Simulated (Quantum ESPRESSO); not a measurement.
## Relaxation of cell and atoms, with input and output: Y (part 2 of 2)

Y (P6₃/mmc, 2 atoms in the cell); Kohn-Sham DFT of a periodic cell, PBE, SSSP 1.3 efficiency PBE, no spin polarisation (Quantum ESPRESSO 7.5); cutoff 857.16 eV, 8×8×5 k-mesh, fermi-dirac of 0.05 eV. The structure derives from an entry of the Crystallography Open Database.

Geometry of the input (Å; fractional positions):
```
3.6474  0.0000  0.0000
-1.8237  3.1587  0.0000
0.0000  0.0000  5.7306
Y  0.6667  0.3333  0.7500
Y  0.3333  0.6667  0.2500
```

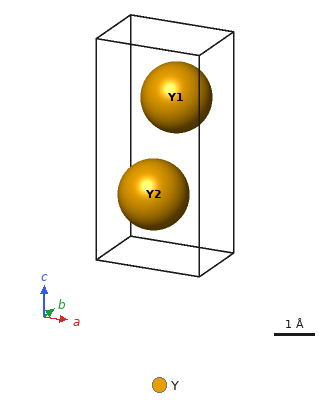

The structure as given in the input (spheres-only view of the cell of the calculation, seen slightly off an axis; atoms are numbered from 1 in the order of the input). An atom can appear more than once, as a periodic image.

### Log, continued
```
   -33.1387 -33.1151 -13.3520 -13.2585 -13.2310 -13.1466 -13.0399 -13.0128
     7.8175   8.6166   8.7568   9.3049  10.7304  10.9312  11.4661  13.8625
    14.2872  14.7528

          k = 0.1250 0.5052 0.1273 (  3761 PWs)   bands (ev):

   -33.1365 -33.1174 -13.3875 -13.3063 -13.1830 -13.1178 -13.0433 -13.0010
     7.7968   8.5343   8.9895   9.3746  10.6791  10.8180  11.4974  13.6074
    14.0610  14.5201

          k = 0.1250 0.5052 0.2546 (  3770 PWs)   bands (ev):

   -33.1306 -33.1233 -13.4086 -13.3756 -13.1342 -13.0864 -13.0367 -12.9939
     7.9039   8.2177   9.4226   9.6802  10.4214  10.5157  11.8755  12.6450
    14.0642  14.6097

          k = 0.2500 0.4330 0.0000 (  3753 PWs)   bands (ev):

   -33.1388 -33.1150 -13.3027 -13.2589 -13.2320 -13.1499 -13.0616 -13.0389
     7.8384   8.8549   9.0658   9.1228  10.5348  10.9619  11.3180  13.3757
    14.0681  14.5852

          k = 0.2500 0.4330 0.1273 (  3763 PWs)   bands (ev):

   -33.1365 -33.1173 -13.3329 -13.3123 -13.1797 -13.1436 -13.0693 -13.0043
     7.9187   8.7236   9.1570   9.3323  10.4907  10.6114  11.3729  13.2425
    13.8829  14.4912

          k = 0.2500 0.4330 0.2546 (  3740 PWs)   bands (ev):

   -33.1306 -33.1232 -13.3691 -13.3505 -13.1731 -13.1339 -13.0258 -12.9863
     8.1489   8.4635   9.4331   9.6449  10.1206  10.2650  11.6726  12.4212
    13.9645  14.7243

          k = 0.2500 0.5774 0.0000 (  3762 PWs)   bands (ev):

   -33.1282 -33.1184 -13.3271 -13.2313 -13.2122 -13.1698 -13.0952 -13.0909
     8.5223   8.7817   8.9265   9.0333  10.5490  10.6480  11.7168  13.9439
    14.2906  14.5411

          k = 0.2500 0.5774 0.1273 (  3754 PWs)   bands (ev):

   -33.1273 -33.1194 -13.3423 -13.2873 -13.2494 -13.1213 -13.0882 -13.0352
     8.4759   8.9285   9.0262   9.1072  10.3948  10.3975  11.7288  13.6371
    13.9733  14.4624

          k = 0.2500 0.5774 0.2546 (  3751 PWs)   bands (ev):

   -33.1248 -33.1218 -13.3716 -13.3541 -13.2211 -13.1676 -13.0120 -12.9929
     8.5551   8.7619   9.4449   9.4534   9.9704  10.0036  11.9347  12.5776
    14.0325  14.2272

     the Fermi energy is     9.4697 ev

!    total energy              =    -174.99791033 Ry
     estimated scf accuracy    <          1.4E-11 Ry
     smearing contrib. (-TS)   =      -0.00296731 Ry
     internal energy E=F+TS    =    -174.99494302 Ry

     The total energy is F=E-TS. E is the sum of the following terms:
     one-electron contribution =     -42.29059072 Ry
     hartree contribution      =      26.38076351 Ry
     xc contribution           =     -43.81358196 Ry
     ewald contribution        =    -115.27153385 Ry

     convergence has been achieved in   9 iterations

     negative rho (up, down):  8.681E-02 0.000E+00

     Forces acting on atoms (cartesian axes, Ry/au):

     atom    1 type  1   force =    -0.00000000    0.00000000    0.00000000
     atom    2 type  1   force =     0.00000000   -0.00000000    0.00000000

     Total force =     0.000000     Total SCF correction =     0.000000

     Computing stress (Cartesian axis) and pressure

     negative rho (up, down):  8.681E-02 0.000E+00
          total   stress  (Ry/bohr**3)                   (kbar)     P=       -1.32
   0.00000051   0.00000000  -0.00000000            0.08        0.00       -0.00
   0.00000000   0.00000051   0.00000000            0.00        0.08        0.00
   0.00000000   0.00000000  -0.00002790            0.00        0.00       -4.10

     BFGS Geometry Optimization
     Energy error            =      7.2E-02 Ry
     Gradient error          =      1.4E-25 Ry/Bohr
     Cell gradient error     =      2.0E+02 kbar

     number of scf cycles    =   1
     number of bfgs steps    =   0

     enthalpy           new  =    -174.3921561129 Ry

     new trust radius        =       0.1464340557 bohr
     new conv_thr            =       0.0000000004 Ry

     new unit-cell volume =    401.36337 a.u.^3 (    59.47592 Ang^3 )
     density =      4.96441 g/cm^3

CELL_PARAMETERS (bohr)
   6.658401269   0.000000000   0.000000000
  -3.329200635   5.766344648   0.000000000
  -0.000000000   0.000000000  10.453631304

ATOMIC_POSITIONS (bohr)
Y                3.3292006350        1.9221148825        7.8402234779
Y               -0.0000000003        3.8442297655        2.6134078259

     NEW-OLD atomic charge density approx. for the potential
     New effective cutoffs (rho, wfc):  542.47   67.60

     Check: negative core charge=   -0.000002

     negative rho (up, down):  8.569E-02 0.000E+00

     Self-consistent Calculation

     iteration #  1     ecut=    63.00 Ry     beta= 0.50
     Davidson diagonalization with overlap
     ethr =  1.00E-06,  avg # of iterations =  6.6

     negative rho (up, down):  8.559E-02 0.000E+00

     total energy              =    -174.99155052 Ry
     estimated scf accuracy    <       0.00019207 Ry

[... 48 further cycles ...]
     iteration #  1     ecut=    63.00 Ry     beta= 0.50
     Davidson diagonalization with overlap
     c_bands:  1 eigenvalues not converged
     ethr =  1.00E-06,  avg # of iterations = 11.3

     negative rho (up, down):  8.483E-02 0.000E+00

     total energy              =    -174.93066276 Ry
     estimated scf accuracy    <       0.00995201 Ry

     iteration #  2     ecut=    63.00 Ry     beta= 0.50
     Davidson diagonalization with overlap
     ethr =  4.52E-05,  avg # of iterations =  1.8

     negative rho (up, down):  8.480E-02 0.000E+00

     total energy              =    -174.93151861 Ry
     estimated scf accuracy    <       0.00088079 Ry

     iteration #  3     ecut=    63.00 Ry     beta= 0.50
     Davidson diagonalization with overlap
     ethr =  4.00E-06,  avg # of iterations =  2.4

     negative rho (up, down):  8.487E-02 0.000E+00

     total energy              =    -174.93165426 Ry
     estimated scf accuracy    <       0.00006575 Ry

     iteration #  4     ecut=    63.00 Ry     beta= 0.50
     Davidson diagonalization with overlap
     ethr =  2.99E-07,  avg # of iterations =  2.0

     negative rho (up, down):  8.473E-02 0.000E+00

     total energy              =    -174.93165982 Ry
     estimated scf accuracy    <       0.00000100 Ry

     iteration #  5     ecut=    63.00 Ry     beta= 0.50
     Davidson diagonalization with overlap
     ethr =  4.53E-09,  avg # of iterations =  3.6

     negative rho (up, down):  8.470E-02 0.000E+00

     total energy              =    -174.93166027 Ry
     estimated scf accuracy    <       0.00000027 Ry

     iteration #  6     ecut=    63.00 Ry     beta= 0.50
     Davidson diagonalization with overlap
     ethr =  1.21E-09,  avg # of iterations =  2.0

     negative rho (up, down):  8.468E-02 0.000E+00

     total energy              =    -174.93166033 Ry
     estimated scf accuracy    <          4.6E-09 Ry

     iteration #  7     ecut=    63.00 Ry     beta= 0.50
     Davidson diagonalization with overlap
     ethr =  2.11E-11,  avg # of iterations =  2.2

     negative rho (up, down):  8.467E-02 0.000E+00

     total energy              =    -174.93166033 Ry
     estimated scf accuracy    <          4.2E-10 Ry

     iteration #  8     ecut=    63.00 Ry     beta= 0.50
     Davidson diagonalization with overlap
     ethr =  1.93E-12,  avg # of iterations =  2.8

     negative rho (up, down):  8.467E-02 0.000E+00

     total energy              =    -174.93166033 Ry
     estimated scf accuracy    <          6.2E-11 Ry

     iteration #  9     ecut=    63.00 Ry     beta= 0.50
     Davidson diagonalization with overlap
     ethr =  2.80E-13,  avg # of iterations =  1.6

     negative rho (up, down):  8.467E-02 0.000E+00

     total energy              =    -174.93166033 Ry
     estimated scf accuracy    <          1.6E-11 Ry

     iteration # 10     ecut=    63.00 Ry     beta= 0.50
     Davidson diagonalization with overlap
     ethr =  1.00E-13,  avg # of iterations =  2.0

     negative rho (up, down):  8.467E-02 0.000E+00

     End of self-consistent calculation

          k = 0.0000 0.0000 0.0000 (  2731 PWs)   bands (ev):

   -28.3341 -28.0768  -9.1439  -7.8663  -7.8663  -7.6585  -7.6585  -7.5990
     8.7936  11.3442  15.7048  15.7048  15.8558  15.9879  16.5677  16.5677
    17.2963  17.2963

          k =-0.0000 0.0000 0.1405 (  2737 PWs)   bands (ev):

   -28.3102 -28.1021  -9.0098  -7.8468  -7.8468  -7.7629  -7.6787  -7.6787
     9.1546  11.3373  15.3402  15.5664  15.5664  15.6671  16.2856  16.2856
    17.8335  17.8335

          k =-0.0000 0.0000 0.2810 (  2748 PWs)   bands (ev):

   -28.2470 -28.1675  -8.6473  -8.1728  -7.7953  -7.7953  -7.7311  -7.7311
    10.0707  11.0035  14.7370  15.0065  15.5298  15.5298  15.8063  15.8063
    18.9357  18.9357

          k = 0.0000 0.1613-0.0000 (  2733 PWs)   bands (ev):

   -28.3054 -28.0650  -9.0725  -8.0302  -7.9184  -7.8266  -7.6781  -7.6300
     9.2650  11.7718  14.8203  15.0860  16.0855  16.1560  16.6378  16.7851
    16.8596  16.9959

          k = 0.0000 0.1613 0.1405 (  2741 PWs)   bands (ev):

   -28.2830 -28.0885  -8.9567  -8.0031  -7.9260  -7.8959  -7.7015  -7.6960
     9.5983  11.7831  14.5166  14.8940  15.6760  15.9200  16.2334  16.6396
    17.5904  17.6852

          k = 0.0000 0.1613 0.2810 (  2729 PWs)   bands (ev):

   -28.2239 -28.1496  -8.6463  -8.2498  -7.9145  -7.8366  -7.8069  -7.7623
    10.4661  11.4236  14.1328  14.6673  15.2586  15.7908  15.8678  16.1606
    18.7569  18.8716

          k = 0.0000 0.3226-0.0000 (  2733 PWs)   bands (ev):

   -28.2322 -28.0395  -8.8789  -8.4205  -8.2013  -8.0348  -7.7320  -7.7251
    10.4249  12.4314  13.6931  14.0698  15.5012  16.1209  16.1847  17.4487
    17.6864  18.2010

          k = 0.0000 0.3226 0.1405 (  2733 PWs)   bands (ev):

   -28.2142 -28.0582  -8.8462  -8.3657  -8.2614  -8.0067  -7.7617  -7.7573
    10.6352  12.5185  13.3861  14.1897  15.1944  16.0717  16.2060  17.5413
    18.0555  18.1182

          k = 0.0000 0.3226 0.2810 (  2707 PWs)   bands (ev):

   -28.1665 -28.1070  -8.7277  -8.5302  -8.0957  -7.9323  -7.8847  -7.8388
    11.2303  12.0632  13.5098  14.1484  14.9668  15.5600  16.5188  17.0606
    18.8090  18.9916

          k = 0.0000 0.4839-0.0000 (  2724 PWs)   bands (ev):

   -28.1490 -28.0227  -8.7994  -8.6279  -8.5432  -8.1426  -7.8761  -7.7908
    11.5115  12.1435  12.6492  14.2274  15.5770  15.7863  16.0119  19.3481
    19.3837  19.8706

          k = 0.0000 0.4839 0.1405 (  2739 PWs)   bands (ev):

   -28.1370 -28.0348  -8.9149  -8.6683  -8.3921  -8.1102  -7.8604  -7.8256
    11.3619  12.1597  13.0382  13.9355  15.6439  15.8593  16.1442  19.1103
    19.3488  19.6006

          k = 0.0000 0.4839 0.2810 (  2730 PWs)   bands (ev):

   -28.1056 -28.0666  -8.9505  -8.8461  -8.1083  -8.0242  -7.9155  -7.9133
    11.4274  11.8870  13.3772  13.8825  15.6095  16.0065  16.6665  17.8670
    19.6392  19.8928

          k =-0.0000-0.6452 0.0000 (  2738 PWs)   bands (ev):

   -28.1068 -28.0231  -8.9522  -8.6778  -8.4774  -8.1855  -7.9847  -7.8159
    11.7658  11.9920  12.2744  14.5034  15.3835  15.6502  16.4563  20.6175
    21.1226  21.1870

          k =-0.0000-0.6452 0.1405 (  2726 PWs)   bands (ev):

   -28.0988 -28.0310  -9.0268  -8.7911  -8.3218  -8.1516  -7.9354  -7.8526
    11.4273  11.8630  13.2010  13.7015  15.6996  16.1014  16.3469  19.8320
    20.7157  21.0831

          k =-0.0000-0.6452 0.2810 (  2734 PWs)   bands (ev):

   -28.0778 -28.0519  -9.0676  -8.9748  -8.0755  -8.0614  -7.9472  -7.9297
    11.3374  11.7280  13.3238  13.7101  16.0077  16.6107  16.6191  18.0564
    20.8108  20.8284

          k = 0.1397 0.2419-0.0000 (  2720 PWs)   bands (ev):

   -28.2544 -28.0464  -8.9396  -8.2497  -8.1811  -7.9397  -7.7520  -7.6934
    10.1005  12.4440  14.0073  14.1067  15.6056  15.8530  16.7629  17.0811
    17.1121  18.0110

          k = 0.1397 0.2419 0.1405 (  2727 PWs)   bands (ev):

   -28.2349 -28.0667  -8.8702  -8.2317  -8.1900  -7.9721  -7.7788  -7.7237
    10.3663  12.5116  13.6378  14.1346  15.4202  15.8621  16.3315  17.1069
    17.6847  18.1771

          k = 0.1397 0.2419 0.2810 (  2719 PWs)   bands (ev):

   -28.1836 -28.1193  -8.6810  -8.4310  -8.0431  -7.9600  -7.8422  -7.8273
    11.0901  12.0377  13.5965  14.2243  14.9121  15.4801  16.3915  16.7522
    18.5941  19.1478

          k = 0.1397 0.4032-0.0000 (  2728 PWs)   bands (ev):

   -28.1753 -28.0259  -8.7128  -8.6082  -8.4572  -8.1173  -7.8509  -7.8205
    11.3597  12.7126  13.0235  13.7197  15.2668  15.5928  16.2228  18.0374
    18.7848  19.7306

          k = 0.1397 0.4032 0.1405 (  2725 PWs)   bands (ev):

   -28.1612 -28.0403  -8.8141  -8.5752  -8.3579  -8.1277  -7.8930  -7.7947
    11.4176  12.7759  12.9587  13.8895  15.0519  15.8459  15.9213  17.9363
    19.1019  19.3482

          k = 0.1397 0.4032 0.2810 (  2730 PWs)   bands (ev):

   -28.1241 -28.0779  -8.8260  -8.7159  -8.1473  -8.0744  -7.9490  -7.8433
    11.6914  12.2314  13.5183  14.0816  14.8218  15.2378  16.4861  17.3967
    19.4099  19.5949

          k = 0.1397 0.5645-0.0000 (  2734 PWs)   bands (ev):

   -28.1075 -28.0225  -8.8697  -8.6145  -8.4823  -8.2573  -7.9793  -7.9143
    12.1290  12.3335  12.3680  14.1515  15.1560  15.6630  16.3571  19.5502
    20.2549  20.8394

          k = 0.1397 0.5645 0.1405 (  2726 PWs)   bands (ev):

   -28.0993 -28.0306  -8.9444  -8.7332  -8.3654  -8.1865  -7.9951  -7.8787
    11.7178  12.3295  13.1456  13.7581  15.1274  15.7976  16.4076  19.1891
    19.8038  20.6252

          k = 0.1397 0.5645 0.2810 (  2737 PWs)   bands (ev):

   -28.0781 -28.0518  -8.9903  -8.9067  -8.2361  -8.1112  -7.9762  -7.8601
    11.6741  12.0997  13.4378  14.0215  14.9823  15.6801  16.9100  17.8323
    19.8150  20.7451

          k = 0.2794 0.4839-0.0000 (  2738 PWs)   bands (ev):

   -28.1081 -28.0220  -8.7279  -8.6037  -8.4870  -8.2903  -8.0582  -7.9741
    12.4765  12.5568  13.1373  13.3427  14.8879  15.7231  16.1368  18.7120
    19.9879  20.5305

          k = 0.2794 0.4839 0.1405 (  2742 PWs)   bands (ev):

   -28.0999 -28.0302  -8.7780  -8.7516  -8.3613  -8.2729  -8.0767  -7.8869
    12.4359  12.4639  13.2316  13.6441  15.0083  15.2161  16.1183  18.5619
    19.4861  20.6051

          k = 0.2794 0.4839 0.2810 (  2726 PWs)   bands (ev):

   -28.0783 -28.0517  -8.8738  -8.8363  -8.3498  -8.2516  -7.9518  -7.8416
    12.3403  12.3634  13.6477  14.2683  14.3969  14.8780  16.3639  17.3584
    19.7393  20.9769

          k = 0.2794 0.6452-0.0000 (  2736 PWs)   bands (ev):

   -28.0678 -28.0327  -8.7906  -8.5365  -8.4650  -8.3191  -8.1556  -8.1118
    12.2584  13.0047  13.0128  13.7217  14.9749  15.2788  16.6608  19.5901
    20.1744  20.4425

          k = 0.2794 0.6452 0.1405 (  2743 PWs)   bands (ev):

   -28.0643 -28.0359  -8.8221  -8.6709  -8.5538  -8.2250  -8.1166  -7.9726
    12.2802  13.1387  13.2183  13.4596  14.8592  15.1287  16.6471  19.1015
    19.6623  20.4510

          k = 0.2794 0.6452 0.2810 (  2726 PWs)   bands (ev):

   -28.0554 -28.0446  -8.8838  -8.8370  -8.4897  -8.3506  -7.9119  -7.8592
    12.4168  12.8272  13.5589  13.6949  14.5971  14.8371  16.8181  17.5738
    19.8267  20.1695

     the Fermi energy is    13.6997 ev

!    total energy              =    -174.93166033 Ry
     estimated scf accuracy    <          1.9E-14 Ry
     smearing contrib. (-TS)   =      -0.00192667 Ry
     internal energy E=F+TS    =    -174.92973366 Ry

     The total energy is F=E-TS. E is the sum of the following terms:
     one-electron contribution =     -23.41945418 Ry
     hartree contribution      =      21.04439065 Ry
     xc contribution           =     -44.26101580 Ry
     ewald contribution        =    -128.29365434 Ry

     convergence has been achieved in  10 iterations

     negative rho (up, down):  8.467E-02 0.000E+00

     Forces acting on atoms (cartesian axes, Ry/au):

     atom    1 type  1   force =    -0.00000000   -0.00000000    0.00000000
     atom    2 type  1   force =     0.00000000    0.00000000   -0.00000000

     Total force =     0.000000     Total SCF correction =     0.000000

     Computing stress (Cartesian axis) and pressure

     negative rho (up, down):  8.467E-02 0.000E+00
          total   stress  (Ry/bohr**3)                   (kbar)     P=      200.02
   0.00135970   0.00000000  -0.00000000          200.02        0.00       -0.00
   0.00000000   0.00135970   0.00000000            0.00      200.02        0.00
   0.00000000   0.00000000   0.00135981            0.00        0.00      200.04

=------------------------------------------------------------------------------=
   JOB DONE.
=------------------------------------------------------------------------------=
```

### Summary

- outcome: converged
- space group (tolerance 0.01 Å): P6₃/mmc (194)
- electrons treated: 22
- free energy: −2380.0665 eV
- Fermi energy: 13.700 eV
- gap on the k-point mesh: none (metallic)
- pressure: 20.00 GPa
- final volume: 47.91 Å³
- largest force (length of the vector) at the end: under 0.001 eV/Å
- final cell: a = 3.264 Å, b = 3.264 Å, c = 5.192 Å, α = 90.00°, β = 90.00°, γ = 120.00°
- hardware: 1 thread of Arm Neoverse V1, 24 GiB of memory available, shared host
- wall time: 5.2 min
- peak memory: 0.36 GiB

### Remarks

Notes on the run: negative rho. The cell is under a pressure of 20 GPa at this level, so it is not at its volume of zero pressure.
